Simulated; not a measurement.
## GaSe: band-structure calculation (part 2 of 2)

GaSe (R3m, 4 atoms in the cell); DFT, dielectric-dependent PBE0 (fraction 1/eps_inf of PBE), plane waves, PAW, no spin polarisation; cutoff 420 eV, 6×6×6 k-mesh, fixed occupations. The structure derives from a Materials Project entry. The geometry comes from this level: r2scan-rvv10.

Output, continued
```
  k-point 0: bands = ["-42.8175", "-42.8175", "-42.8173", "-42.8173", "-42.7755", "-42.7755", "-42.7744", "-42.7744", "-42.7598", "-42.7584", "-9.6598", "-9.5433", "-9.5433", "-9.4829", "-9.4829", "-9.4773", "-9.4773", "-9.3174", "-9.3174", "-9.2840", "-8.1212", "-7.7098", "-0.5597", "3.1355", "5.3256", "5.5056", "5.5056", "5.5458", "5.5458", "9.5861", "9.9794", "11.7824", "11.7824", "13.1574"]
  k-point 1: bands = ["-42.8175", "-42.8174", "-42.8173", "-42.8171", "-42.7755", "-42.7755", "-42.7744", "-42.7744", "-42.7597", "-42.7583", "-9.6604", "-9.5890", "-9.5399", "-9.5281", "-9.4818", "-9.4721", "-9.4709", "-9.3447", "-9.3193", "-9.2457", "-7.8072", "-7.4315", "-0.3633", "2.5926", "3.6231", "4.5677", "5.0611", "5.1500", "5.7604", "10.2323", "10.3717", "11.8066", "12.2499", "12.6436"]
  k-point 2: bands = ["-42.8175", "-42.8172", "-42.8170", "-42.8168", "-42.7756", "-42.7755", "-42.7745", "-42.7744", "-42.7595", "-42.7581", "-9.6919", "-9.6245", "-9.6003", "-9.5371", "-9.4912", "-9.4538", "-9.4502", "-9.3617", "-9.3234", "-9.2105", "-7.0699", "-6.7903", "-0.4670", "0.8914", "2.2708", "4.3796", "4.3878", "4.4869", "5.4252", "9.1241", "9.8278", "11.7305", "12.0818", "12.6045"]
  k-point 31: bands = ["-42.8175", "-42.8175", "-42.8173", "-42.8173", "-42.7755", "-42.7755", "-42.7744", "-42.7744", "-42.7598", "-42.7584", "-9.6599", "-9.5433", "-9.5433", "-9.4828", "-9.4828", "-9.4773", "-9.4773", "-9.3173", "-9.3173", "-9.2862", "-7.9384", "-7.9124", "-0.1560", "1.9936", "5.4098", "5.4098", "5.6496", "5.6496", "6.9574", "8.6753", "9.9204", "11.7198", "11.7198", "13.2485"]
```

File rho_z.tsv
```
# z_ang	rho[e/angstrom^3]
# format = dft-planar-average/11
# lattice	1.877958579	1.084239891	8.029877679
# lattice	-1.877958579	1.084239891	8.029877679
# lattice	0.000000000	-2.168479782	8.029877679
# sites	4
# site	31	0.000000000	0.000000000	22.869463410
# site	31	0.000000000	0.000000000	1.211598146
# site	34	0.000000000	0.000000000	5.653436642
# site	34	0.000000000	0.000000000	10.398830441
0.000000	1.003540e0
0.308057	9.914837e-1
0.616113	9.069161e-1
0.924170	8.008107e-1
1.232226	7.592494e-1
1.540283	8.037123e-1
1.848339	8.579217e-1
2.156396	8.415686e-1
2.464452	7.667525e-1
2.772509	7.170321e-1
3.080565	7.388667e-1
3.388622	7.818322e-1
3.696678	7.552176e-1
4.004735	6.294104e-1
4.312791	4.592668e-1
4.620848	3.139074e-1
4.928904	2.200251e-1
5.236961	1.691705e-1
5.545017	1.450920e-1
5.853074	1.376422e-1
6.161130	1.435967e-1
6.469187	1.688012e-1
6.777243	2.319030e-1
7.085300	3.585728e-1
7.393357	5.552250e-1
7.701413	7.727159e-1
8.009470	9.329763e-1
```

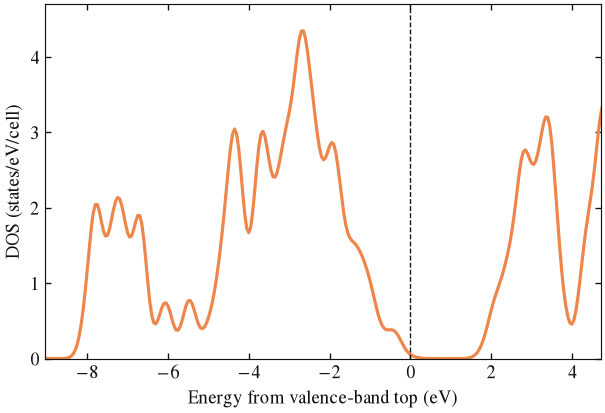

*Density of states (the curve is built from the levels of the k mesh with Gaussians 0.4 eV wide, which also blur the band edges), with energies from the valence-band top.*

There is a gap of 1.72 eV on the k-point mesh. Small ripples come from the finite k-point mesh.

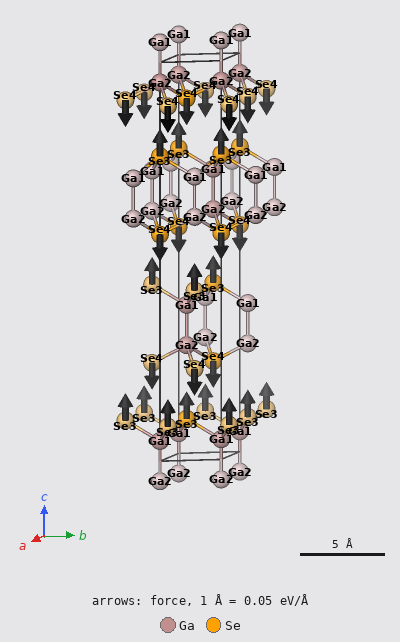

*Forces on the atoms as black arrows (ball-and-stick view of the cell 3 times as large as that of the calculation, set on its symmetry axes, seen slightly off an axis; neighbours outside the cell are drawn fainter; atoms are numbered from 1 in the order of the input).*

The largest act on Se3, Se4 (0.08 eV/Å). The geometry is not a stationary point of this energy.

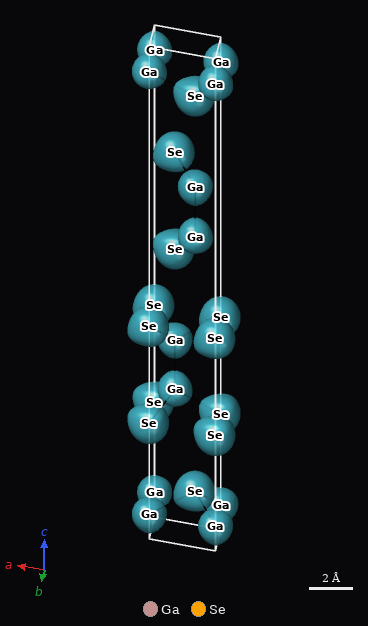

*Isosurface of the valence pseudo-density at 0.6 e/Å³ (cyan), seen at an oblique angle. Sticks mark near contacts. The outline is the cell set on symmetry axes.*

At this value the density breaks into separate islands; it holds about 75 % of the electrons treated as valence (semicore included). It is pinched off along the Ga–Ga (2.43 Å) and Ga–Se (2.46 Å) contacts. On the grid the lowest density along these lines, outside the cores, is 0.46 e/Å³ (Ga–Ga, 2.43 Å) and 0.46 e/Å³ (Ga–Se, 2.46 Å). The fields are those of the smooth PAW valence density.

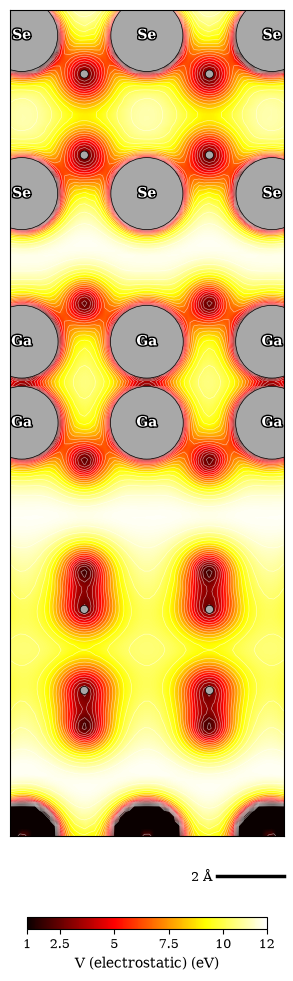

*Electrostatic potential energy of an electron on the (100) plane of the conventional cell. Grey discs, where drawn, cover atomic cores.*

The section cuts through Ga and Se sites. Outside the cores the potential energy rises away from the atoms and is highest about 2.5 Å from the nearest atoms; outside the discs it spans about 10 eV, and its zero is arbitrary.

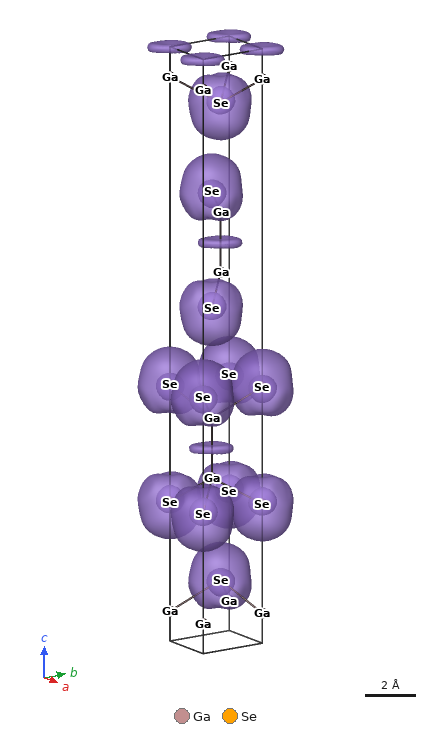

*Isosurface of the ELF at 0.65 (purple), seen slightly off an axis. Only the valence region is drawn (cores and ρ < 0.01 e/Å³ removed). Sticks mark near contacts. The outline is the cell set on symmetry axes.*

Values along the shortest contacts: Ga–Ga (2.43 Å): the ELF peaks at about 0.75 between the atoms (a shared electron pair). Ga–Se (2.46 Å): the ELF is about 0.70 at the midpoint.

This output came from the following input.

Input
```yaml
crystal:
  lattice:
    - [1.8779585791, 1.0842398912, 8.0298776793]
    - [-1.8779585791, 1.0842398912, 8.0298776793]
    - [0.0, -2.1684797823, 8.0298776793]
  atoms:
    - { symbol: Ga, position: [0.9493487665, 0.9493487665, 0.9493487665] }
    - { symbol: Ga, position: [0.0502954173, 0.0502954173, 0.0502954173] }
    - { symbol: Se, position: [0.2346833857, 0.2346833857, 0.2346833857] }
    - { symbol: Se, position: [0.4316724304, 0.4316724304, 0.4316724304] }
  host: atoms
kpoints:
  mp_grid: { grid: [6, 6, 6] }
  band_path:
    path:
      - [0.0, 0.0, 0.0]
      - [-0.5, -0.5, -0.5]
      - [-0.5, -0.1788212939, -0.8211787061]
      - [-0.1788212939, 0.1788212939, -0.5]
      - [0.0, 0.0, -0.5]
      - [0.0, 0.339410647, -0.339410647]
      - [-0.339410647, 0.0, -0.660589353]
      - [-0.5, 0.0, -0.5]
    npoints: 1
hamiltonian:
  xc:
    exchange: pbe
    correlation: pbe
    exx: { coeff: inverse_dielectric }
scf:
  occupations: { method: fixed }
  n_extra_bands: 5
output:
  forces: true
  stress: true
  eigenvalues: true
  write_density: true
  write_potential: true
  elf: true
  volumetric_format: npy
```

Launch command:
```bash
dft run input.yaml --threads 4 --pin off --max-ram 7372MiB --backend cpu --events-out ev --progress --plain --runs-dir out
```

Summary

```tsv
quantity	value
outcome	converged
space group (tolerance 0.01 Å)	R3m (160)
electrons treated	58
free energy	−18508.5908 eV
Fermi energy	6.957 eV
gap on the k-point mesh	1.72 eV
pressure	2.00 GPa
largest force (length of the vector)	0.083 eV/Å
hardware	4 threads of Arm Neoverse V2, 24 GiB of memory available, shared host
wall time	5 min (CPU time 19 min)
peak memory	4.5 GiB
```

Remarks

The program warns: the exchange loop's threshold is looser than advised for the stress; the SCF threshold is looser than advised for the printed stress.
